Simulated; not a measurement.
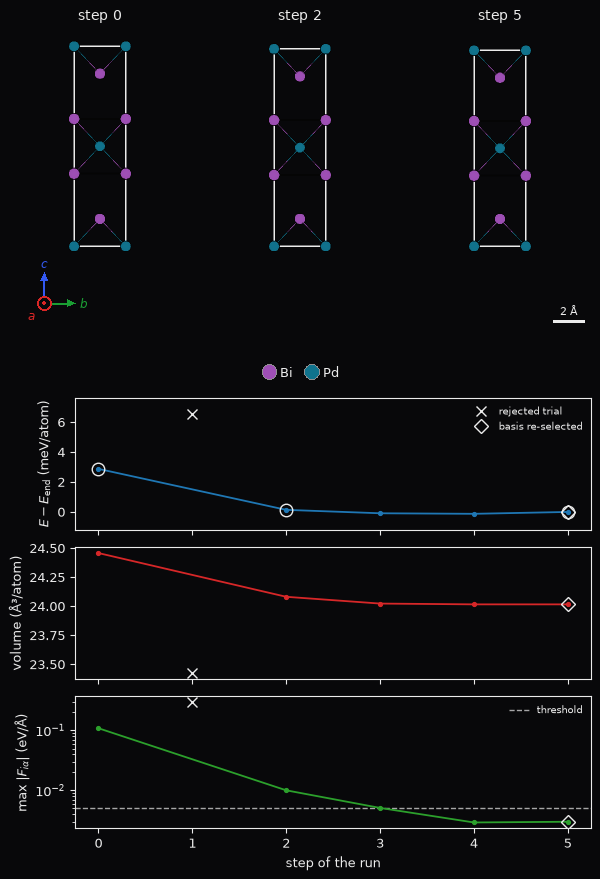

Frames of a relaxation of a crystal of Bi$_{2}$Pd (set up in I4/mmm), marked on the history of the run. A ball-and-stick model of the conventional cell (2 times the calculation's cell), seen along the a axis. Lengths and directions refer to the drawn axes.

The calculation used DFT PBE+D3(BJ), scalar-relativistic, plane waves, PAW.

Input file:
```yaml
crystal:
  lattice:
    - [-1.6809999227, 1.6809999227, 6.4914997015]
    - [1.6809999227, -1.6809999227, 6.4914997015]
    - [1.6809999227, 1.6809999227, -6.4914997015]
  atoms:
    - { symbol: Bi, position: [0.363, 0.363, 0.0] }
    - { symbol: Bi, position: [0.637, 0.637, 0.0] }
    - { symbol: Pd, position: [0.0, 0.0, 0.0] }
basis:
  ecutwfc: 420
kpoints:
  mp_grid: { grid: [18, 18, 18] }
hamiltonian:
  xc: pbe
  dispersion: d3bj
scf:
  occupations: { method: gaussian, width: 0.1 }
output:
  forces: true
  stress: true
  eigenvalues: true
relax:
  adjacent_minimum: "off"
  f_tol: 0.005
  max_steps: 80
  cell: { stress_tol: 0.05 }
```

Run as
```bash
dft run input.yaml --threads 4 --pin off --max-ram 10240MiB --backend cpu --events-out ev --progress --plain --runs-dir out
```

Q: Describe the path.

A: The largest moves relative to the cell, 0.031 Å, are those of Bi1 and Bi2. Bi1 goes along −c. Pd stays in place. The volume changes by −1.8 %, with a = b 3.362 → 3.367 Å (+0.1 %), c 12.983 → 12.713 Å (−2.1 %). Near-neighbour distances that change, for instance: Bi1–Bi1 3.362 → 3.367 Å. The space group stays I4/mmm (No. 139). The energy falls by 2.9 meV per atom in 3 accepted moves (5 points after the start). Largest force component: 0.11 eV/Å at the start, 0.003 eV/Å at the end. Pressure: −0.66 GPa at the start and 0.04 GPa at the end. The line search rejected the trial step at point 1 of the run, counted from 0. The SCF was repeated once at an unchanged geometry on a basis and grid sized afresh for the cell, which shifted the energy by 0.1 meV per atom at most. Energy changes below include the shifts from bases selected anew. From step 0 to 2: Bi atoms move most (0.03 Å), volume −1.5 %, energy −2.7 meV per atom. From step 2 to 5: volume −0.3 %, energy −0.1 meV per atom.

```tsv
step	E − E(0), meV/atom	largest force component, eV/Å	pressure, GPa	volume, Å³/atom	note
0	0.00	0.1088	-0.66	24.458	
1	3.69	0.2935	1.23	23.425	rejected
2	-2.74	0.0100	-0.07	24.082	
3	-2.97	0.0051	0.01	24.023	
4	-3.00	0.0029	0.03	24.017	
5	-2.88	0.0030	0.04	24.017	same geometry, new basis
```

Timing: the PBE+D3(BJ) cell relaxation behind this (3 atoms in its input) took 90 s of wall time on 4 threads of Arm Neoverse V1, with a peak memory of 1 GiB. The host was shared, so the time is rough. The program was a development build.
